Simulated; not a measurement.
Run report: PbI$_{2}$, density-of-states calculation (part 1 of 2)

PbI$_{2}$ (P6₃mc, 6 atoms in the cell), computed with DFT PBE, spin-orbit coupling, plane waves, PAW.

The structure derives from an entry of the Crystallography Open Database.

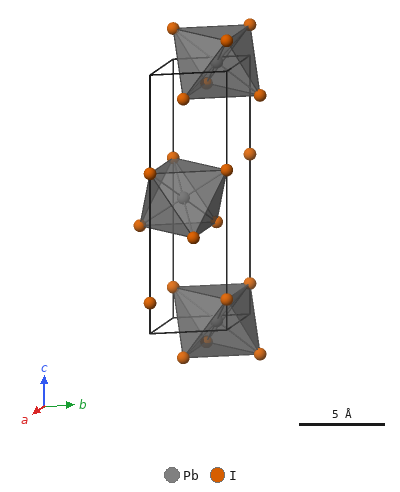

Figure 1. The input geometry (polyhedral view of the cell of the calculation, seen slightly off an axis; polyhedra are completed across the faces of the cell). An atom can appear more than once, as a periodic image.

Results in brief:

| quantity | value |
| --- | --- |
| outcome | converged |
| space group (tolerance 0.01 Å) | P6₃mc (186) |
| electrons treated | 96 |
| free energy | −53957.6471 eV |
| Fermi energy | 4.050 eV |
| gap on the k-point mesh | 1.70 eV |
| net moment of the cell | 0.00 μB |
| integrated absolute moment | 0.00 μB |
| pressure | 0.02 GPa |
| largest force (length of the vector) | 0.025 eV/Å |
| hardware | 4 threads of Intel Xeon (Sapphire Rapids), 32 GiB of memory available, shared host |
| wall time | 68 s (CPU time 4.4 min) |
| peak memory | 3.1 GiB |

The input:
```yaml
crystal:
  lattice:
    - [4.6738544275, 0.0, 0.0]
    - [-2.3369272138, 4.0476766678, 0.0]
    - [0.0, 0.0, 15.7136277675]
  atoms:
    - { symbol: Pb, position: [0.3333333333, 0.6666666667, 4.6229e-06] }
    - { symbol: Pb, position: [0.6666666667, 0.3333333333, 0.5000046229] }
    - { symbol: I, position: [0.3333333333, 0.6666666667, 0.3816648709] }
    - { symbol: I, position: [0.6666666667, 0.3333333333, 0.8816648709] }
    - { symbol: I, position: [0.0, 0.0, 0.6183305062] }
    - { symbol: I, position: [0.0, 0.0, 0.1183305062] }
basis:
  ecutwfc: 420
  ecutrho_ratio: 4
kpoints:
  mp_grid: { grid: [8, 8, 2] }
hamiltonian:
  xc: pbe
scf:
  occupations: { method: gaussian, width: 0.05 }
output:
  forces: true
  stress: true
  eigenvalues: true
  populations: true
  dos: { projected: true, de: 0.02 }
  write_density: true
  write_potential: true
  elf: true
  volumetric_format: npy
magnetization:
  noncollinear: true
  spin_orbit: true
```

Launched with:
```bash
dft run input.yaml --threads 4 --pin off --max-ram 7168MiB --backend cpu --events-out ev --progress --plain --runs-dir out
```

The program's output:
```
Engine: dft, x86_64-unknown-linux-gnu
Pseudopotentials: kind: paw_fr
Pseudopotential: Pb, paw_fr, valence charge 14, recommended cutoff 420 eV (normal), Pb.paw#standard-fr
Pseudopotential: I, paw_fr, valence charge 17, recommended cutoff 420 eV (normal), I.paw#standard-fr
Functional definition: PBE
  parameter kappa = 0.804
  parameter beta = 0.06672455060314922
  exchange = pbe_x(kappa = kappa, mu = beta*pi^2/3)
  correlation = pbe_c(beta = beta)
non-collinear run that drives no moment, with spin-orbit: no starting moment large enough to seed its density (crystal.atoms[].spin), no starting occupations that ask for one, no magnetisation constraint and no magnetic field, so the semilocal B_xc is pinned to zero
Crystal: 6 atoms, lattice volume = 297.274 Å³
Basis set: ecut = 420 eV, 5855 PW (Γ), exchange–correlation on 64×64×216 points (8 copies of the dense FFT grid, shifted against one another)
Bands: 116, of which v1, the nominal top of the filled ones, is band 96 counted from 1 (95 counted from 0)
Symmetry: 12 space group operations + 12 with time reversal
Magnetic group: BNS 186.204 (UNI 1434), of the structure as read, at distance tolerance 6.7e-5 Å
k-points: 20 of 128
Projection manifold: j_resolved (fully-relativistic pseudo-atomic orbitals)
Non-local potential: Pb, projectors of the file, l = 0: 2, l = 1: 4, l = 2: 4, l = 3: 4
Non-local potential: I, projectors of the file, l = 0: 2, l = 1: 4, l = 2: 4, l = 3: 4
PAW form: soft (Blöchl's): semilocal exchange-correlation on the pseudo side does not see the compensation charge
PAW one-centre angular grid: Pb, 590 points (default); XC on 96 Gauss nodes
PAW one-centre angular grid: I, 590 points (default); XC on 96 Gauss nodes
Initial density: superposition of atomic densities (chi_scale 0.1, normalization cell, long waves kept (reshape's long-wave potential 0.09 eV rms))
Initial wavefunctions: pseudopotential atomic-orbital guess
Functional: x = pbe(κ = 0.804, μ = 0.2195149727645171), c = pbe(β = 0.06672455060314922)
SCF iter   1: F=—  HF=-53957.705908 eV  |F-HF|=—  |Δ(HF+E_count)|=         —  Δρ=1.16e-2  dr2=5.32e-1  dr2_m=0.00e0 (ungated)  ethr=3.10e-3  |M|=0.00e0 ∫|m|=0.00e0 μB  |m|>n=0.0e0 m-floor=0.0e0 τ_xc=0.0e0  β_m=0.30  ⟨swp⟩=10.3  Hψ=12418  notcnv=0  defer=46
preconditioner: auto → Resta (q_TF=auto, 2.260 Å⁻¹)  ε∞=2.5  [insulator: Δε(μ)=1.567 eV  Ē_g=13.326 eV  σ=0.050 eV  W_gap=1.00  n_scr=64 (ndim 8)  ℏωp=16.1 eV  f_vac=0.214  D(μ)=0.00/eV (n_scr^D=0)  ε∞_Penn≈2.5]
spin=Noncollinear: Resta preconditioning applied to the charge; magnetization (m_x, m_y, m_z) channels mix plain (no charge-response kernel on spin).
SCF iter   2: F=—  HF=-53957.631551 eV  |F-HF|=—  |Δ(HF+E_count)|=   7.44e-2  Δρ=7.70e-3  dr2=1.91e-1  dr2_m=0.00e0 (ungated)  ethr=5.55e-4  |M|=0.00e0 ∫|m|=0.00e0 μB  |m|>n=0.0e0 m-floor=0.0e0 τ_xc=0.0e0  β_m=0.52  ⟨swp⟩=3.0  Hψ=2834  notcnv=0  defer=320
SCF iter   3: F=—  HF=-53957.637272 eV  |F-HF|=—  |Δ(HF+E_count)|=   5.72e-3  Δρ=2.51e-3  dr2=1.63e-2  dr2_m=0.00e0 (ungated)  ethr=1.99e-4  |M|=0.00e0 ∫|m|=0.00e0 μB  |m|>n=0.0e0 m-floor=0.0e0 τ_xc=0.0e0  β_m=0.71  ⟨swp⟩=3.0  Hψ=3280  notcnv=0  defer=320
SCF iter   4: F=—  HF=-53957.646378 eV  |F-HF|=—  |Δ(HF+E_count)|=   9.11e-3  Δρ=4.00e-4  dr2=6.24e-4  dr2_m=0.00e0 (ungated)  ethr=1.70e-5  |M|=0.00e0 ∫|m|=0.00e0 μB  |m|>n=0.0e0 m-floor=0.0e0 τ_xc=0.0e0  β_m=0.80  ⟨swp⟩=2.0  Hψ=2728  notcnv=0  defer=320
SCF iter   5: F=—  HF=-53957.646927 eV  |F-HF|=—  |Δ(HF+E_count)|=   5.49e-4  Δρ=1.17e-4  dr2=6.59e-5  dr2_m=0.00e0 (ungated)  ethr=6.50e-7  |M|=0.00e0 ∫|m|=0.00e0 μB  |m|>n=0.0e0 m-floor=0.0e0 τ_xc=0.0e0  β_m=0.83  ⟨swp⟩=3.0  Hψ=3900  notcnv=0  defer=320
SCF iter   6: F=—  HF=-53957.647081 eV  |F-HF|=—  |Δ(HF+E_count)|=   1.54e-4  Δρ=3.66e-5  dr2=4.76e-6  dr2_m=0.00e0 (ungated)  ethr=6.87e-8  |M|=0.00e0 ∫|m|=0.00e0 μB  |m|>n=0.0e0 m-floor=0.0e0 τ_xc=0.0e0  β_m=0.90  ⟨swp⟩=3.0  Hψ=3600  notcnv=0  defer=320
SCF iter   7: F=—  HF=-53957.647095 eV  |F-HF|=—  |Δ(HF+E_count)|=   1.44e-5  Δρ=8.74e-6  dr2=4.41e-7  dr2_m=0.00e0 (ungated)  ethr=4.96e-9  |M|=0.00e0 ∫|m|=0.00e0 μB  |m|>n=0.0e0 m-floor=0.0e0 τ_xc=0.0e0  β_m=0.95  ⟨swp⟩=2.0  Hψ=2752  notcnv=0  defer=320
SCF iter   8: F=—  HF=-53957.647096 eV  |F-HF|=—  |Δ(HF+E_count)|=   8.78e-7  Δρ=4.56e-6  dr2=2.17e-7  dr2_m=0.00e0 (ungated)  ethr=1.04e-10  |M|=0.00e0 ∫|m|=0.00e0 μB  |m|>n=0.0e0 m-floor=0.0e0 τ_xc=0.0e0  β_m=0.82  ⟨swp⟩=20.3  Hψ=20943  notcnv=0
SCF iter   9: F=-53957.647096 eV  HF=-53957.647096 eV  |F-HF|=7.99e-9  |Δ(HF+E_count)|=   6.31e-9  Δρ=8.94e-7  dr2=3.36e-9  dr2_m=0.00e0 (ungated)  ethr=1.04e-10  |M|=0.00e0 ∫|m|=0.00e0 μB  |m|>n=0.0e0 m-floor=0.0e0 τ_xc=0.0e0  ⟨swp⟩=8.0  Hψ=15885  notcnv=0
SCF 1 converged in 9 iterations: F = -53957.647096 eV  dr2 = 3.36e-9
  greatest PAW one-centre occupation: 0.998 electrons in one spin orbital (limit 2), on the I atom at site 3 (counted from 0), in its partial waves of l = 2
```

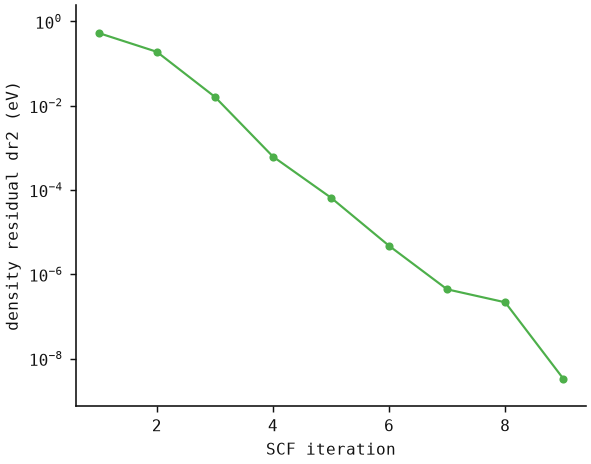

Figure 2. Convergence of the self-consistent field: density residual dr2 against the SCF iteration. The residual falls at every step.

```
SCF converged after 9 iterations
Magnetization: |M| = 0.0000 μB,  M = (+0.0000, +0.0000, +0.0000) μB
Absolute magnetization: 0.0000 μB (∫|m|)
  site 0: m = (+0.0000, +0.0000, +0.0000) μB, |m| = 0.0000 μB  (R = 1.35 Å)
  site 1: m = (+0.0000, +0.0000, +0.0000) μB, |m| = 0.0000 μB  (R = 1.35 Å)
  site 2: m = (+0.0000, +0.0000, +0.0000) μB, |m| = 0.0000 μB  (R = 1.35 Å)
  site 3: m = (+0.0000, +0.0000, +0.0000) μB, |m| = 0.0000 μB  (R = 1.35 Å)
  site 4: m = (+0.0000, +0.0000, +0.0000) μB, |m| = 0.0000 μB  (R = 1.35 Å)
  site 5: m = (+0.0000, +0.0000, +0.0000) μB, |m| = 0.0000 μB  (R = 1.35 Å)
Free energy (F): -53957.647096 eV
Harris-Foulkes:  -53957.647096 eV  (|F-HF|=7.99e-9)
Internal energy: -53957.647096 eV  (E = F + TS)
E sigma→0 (E₀):  -53957.647096 eV
Fermi energy:    4.050257 eV
--- Per-component energies (eV) ---
  E_band       = -1903.502165
  E_kinetic    = 1327.257370
  E_local      = -12637.105850  (includes V_loc(G=0)·N_el)
  E_nonlocal   = 340.326023
  E_hartree    = 6085.601487
  E_xc         = -953.074248
  E_vxc        = -777.347915  (∫ρ·V_xc dr)
  E_paw        = -40162.998773  (= ΣΔE_a)
  E_vpaw       = -2327.835724  (= ΣTr[D̂ρ^β])
  E_aug_tail   = 0.000129  (compensation charges beyond the density's cutoff)
  E_ewald      = -7957.653234
  E_smearing   = -0.000000  (= −TS)
  E_closure    = -0.000000  (closes the sum)
  Σ components = -53957.647096   (vs F -53957.647096, Δ=0.00e0)
--- Forces (eV/Å), atoms counted from 1 ---
  atom   1  Pb    -0.00000000    -0.00000000    -0.00011384
  atom   2  Pb     0.00000000     0.00000000    -0.00011384
  atom   3  I      0.00000000     0.00000000    -0.02460445
  atom   4  I     -0.00000000    -0.00000000    -0.02460445
  atom   5  I     -0.00000000    -0.00000000     0.02472350
  atom   6  I      0.00000000     0.00000000     0.02472350
  max |Σ_I F_I| component: 1.04e-5 eV/Å
--- Stress (GPa, compression-positive) ---
       -0.017028      -0.000000      -0.000000
       -0.000000      -0.017028       0.000000
       -0.000000       0.000000       0.088645
  P = ⅓ Tr σ = 0.0182 GPa (0.182 kbar)
--- Band table (eV; the first three rows and the last of 20) ---
  k-point 0: bands = ["-41.4617", "-41.4617", "-41.4617", "-41.4617", "-41.4616", "-41.4616", "-41.4616", "-41.4616", "-41.4601", "-41.4601", "-41.4601", "-41.4601", "-41.4600", "-41.4600", "-41.4600", "-41.4600", "-39.7499", "-39.7499", "-39.7499", "-39.7499", "-39.7498", "-39.7498", "-39.7498", "-39.7498", "-39.7487", "-39.7487", "-39.7486", "-39.7486", "-39.7485", "-39.7485", "-39.7485", "-39.7485", "-39.7475", "-39.7475", "-39.7475", "-39.7475", "-39.7475", "-39.7475", "-39.7474", "-39.7474", "-14.1635", "-14.1635", "-14.1635", "-14.1635", "-14.1626", "-14.1626", "-14.1626", "-14.1626", "-11.5981", "-11.5981", "-11.5981", "-11.5981", "-11.5892", "-11.5892", "-11.5892", "-11.5892", "-11.5842", "-11.5842", "-11.5842", "-11.5842", "-8.5390", "-8.5390", "-8.5039", "-8.5039", "-8.0861", "-8.0861", "-8.0392", "-8.0392", "-3.3511", "-3.3511", "-3.3066", "-3.3066", "1.3855", "1.3855", "1.5651", "1.5651", "1.8397", "1.8397", "1.9722", "1.9722", "2.3727", "2.3727", "2.6468", "2.6468", "2.6836", "2.6836", "2.7169", "2.7169", "2.7521", "2.7521", "2.8269", "2.8269", "2.8687", "2.8687", "3.1568", "3.1568", "4.8983", "4.8983", "4.9582", "4.9582", "6.3523", "6.3523", "6.4351", "6.4351", "7.0512", "7.0512", "7.0806", "7.0806", "9.1117", "9.1117", "9.9991", "9.9991", "10.1891", "10.1891", "10.7708", "10.7708"]
```
